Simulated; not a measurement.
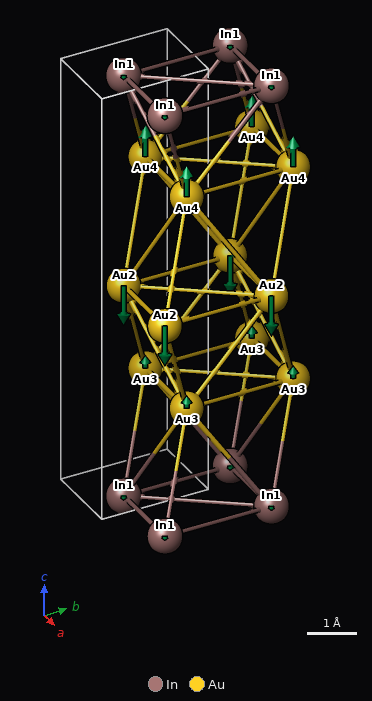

A symmetric starting cell of InAu$_{3}$. The green arrows show how the atoms are displaced (without the part that the change of the cell carries along), magnified 10 times. Besides, the cell is strained by −2.0 % along c and +1.0 % across it (volume 0.0 %). A ball-and-stick model of the cell of the calculation, repeated 2 × 2 × 1 with one cell outlined, seen slightly off an axis.

Computed with DFT PBEsol, scalar-relativistic, plane waves, PAW. Settings: plane-wave cutoff 420 eV; k-point mesh 15 × 15 × 6; occupations gaussian; smearing width 0.1 eV; no spin polarisation.

Describe the displacements and the computed response.

Answer. Atoms are displaced by up to 0.09 Å (root mean square over those that move 0.06 Å) relative to the cell: Au2 0.09 Å along −c, In1 0.01 Å along −c. No relaxation follows. The starting cell wasn't computed here and needn't be at equilibrium, so the pressure needn't be due to the change alone. The pressure is −5.8 GPa (not all of it need come from the change, since the unchanged cell can be under pressure at this level too). The principal stresses (compression positive) are −6.6 GPa along c and −5.3 GPa across it. The largest forces, 0.77 eV/Å, act on Au2 and Au4; on Au4 it points along −c. The forces mostly point back along the displacements (cosine −0.96). Some distances before and after: Au–Au 2.919 → 2.806 to 3.021 Å, Au–In 2.897 → 2.812 to 2.905 Å, In–In 3.161 → 3.193 Å, Au–Au 3.161 → 3.193 Å. The space group (tolerance 0.01 Å) goes from P-6m2 (No. 187) to P3m1 (No. 156).

Time and hardware: the PBEsol single point behind this (4 atoms in its input) took 73 s (wall time) on one thread (processor not recorded). The command was `dft run input.yaml --threads 1 --pin off --max-ram 1331MiB --backend cpu --events-out ev --progress --plain --runs-dir out`. The program was a development build.
